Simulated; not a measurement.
System: Zr2InN.

Space group P6_3/mmc; the calculation finds a residual pressure of about −4 GPa at this fixed cell. The cell comes from a database of computed structures, not from a measurement.

```yaml
crystal:
  lattice:
    - [3.29021, 0.00000, 0.00000]
    - [-1.64511, 2.84941, 0.00000]
    - [0.00000, 0.00000, 14.93118]
  atoms:
    - { symbol: Zr, position: [0.66667, 0.33333, 0.91616] }
    - { symbol: Zr, position: [0.33333, 0.66667, 0.08384] }
    - { symbol: Zr, position: [0.33333, 0.66667, 0.41616] }
    - { symbol: Zr, position: [0.66667, 0.33333, 0.58384] }
    - { symbol: In, position: [0.66667, 0.33333, 0.25000] }
    - { symbol: In, position: [0.33333, 0.66667, 0.75000] }
    - { symbol: N, position: [0.00000, 0.00000, 0.00000] }
    - { symbol: N, position: [0.00000, 0.00000, 0.50000] }
```

Theory: DFT PBEsol, scalar-relativistic, plane waves, PAW.

What makes up the frontier states of this crystal?

Answer. The calculation finds no gap at the Fermi level (semilocal functionals can close small gaps). The states at the Fermi level: Zr 4d (80 %) and In 5p (10 %) by Löwdin projection on a minimal orbital set; in space Zr about 65 %, In about 25 % and N about 10 %.

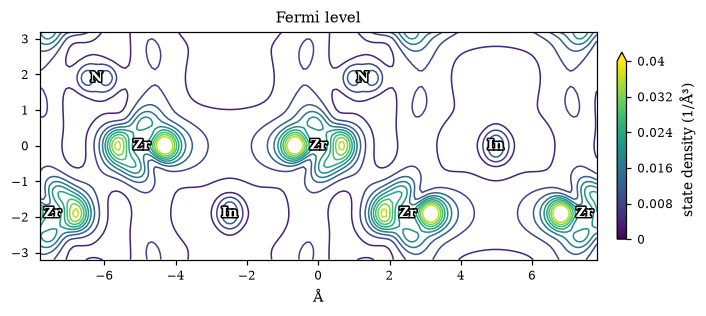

Computed densities of these states (window −0.25 to +0.25 eV about the Fermi level) on the (110) plane of the conventional cell.

The plotted fields are those of the smooth pseudo-waves, so they aren't physical inside the PAW spheres.

Timing: of two timed runs behind this (inputs of 8 atoms), the shorter needed 6.4 s of wall time and the longer 22 s, on 2 threads of Arm Neoverse V2. Launch command: `dft run input.yaml --threads 2 --pin off --max-ram 5120MiB --backend cpu --events-out ev --progress --plain --runs-dir out`. The hosts were shared, and the program was a development build.
